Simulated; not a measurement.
The structure in question:

```
Pa Br O
1.0
    18.74718    0.00000    0.00000
     0.00000    4.03698    0.00000
    -4.88671    0.00000    9.30234
Pa Br O
4 12 4
Direct
  0.70075 0.50000 0.32804
  0.79925 0.00000 0.67196
  0.20075 0.00000 0.32804
  0.29925 0.50000 0.67196
  0.83426 0.50000 0.29695
  0.66574 0.00000 0.70305
  0.63422 0.00000 0.09442
  0.86578 0.50000 0.90558
  0.55752 0.50000 0.32524
  0.94248 0.00000 0.67476
  0.33426 0.00000 0.29695
  0.16574 0.50000 0.70305
  0.13422 0.50000 0.09442
  0.36578 0.00000 0.90558
  0.05752 0.00000 0.32524
  0.44248 0.50000 0.67476
  0.72722 0.00000 0.42174
  0.77278 0.50000 0.57826
  0.22722 0.50000 0.42174
  0.27278 0.00000 0.57826
```

> What would you see if this were drawn?

It has the composition PaBr3O. Space group: C2/m (No. 12). Lattice: base-centred monoclinic. Content of the cell: 4 Pa, 12 Br, 4 O (Z = 4). Each Pa has four Br and three O (2.67 to 2.97 Å to Br, 2.20 to 2.33 Å to O). O bonds to three Pa at 2.20 to 2.33 Å. Br takes three kinds of site: 4i with one Pa at 2.67 Å; 4i with two Pa in a bent arrangement at 2.97 Å; 4i with one Pa at 2.67 Å. The bonds build PaBr3O chains along [010].

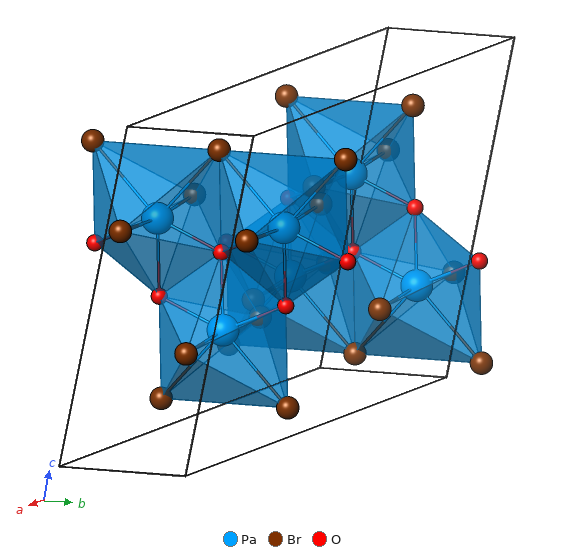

The crystal in a polyhedral representation, seen slightly off an axis. The frame is the conventional unit cell; atoms at its boundary are shown with their periodic copies. Some atoms of the next cells are drawn as well.

Provenance: a structure as deposited in the Crystallography Open Database. Earlier steps of the study may have refined or changed the cell and positions. It was run through an electronic-structure code as a DFT input.

The PBE single point behind this (10 atoms in its input) took 2.8 s of wall time on 8 threads (processor not recorded). The command was `dft run input.yaml --threads 8 --pin off --max-ram 12288MiB --backend cpu --events-out ev --progress --plain --runs-dir out`. The program was a development build.
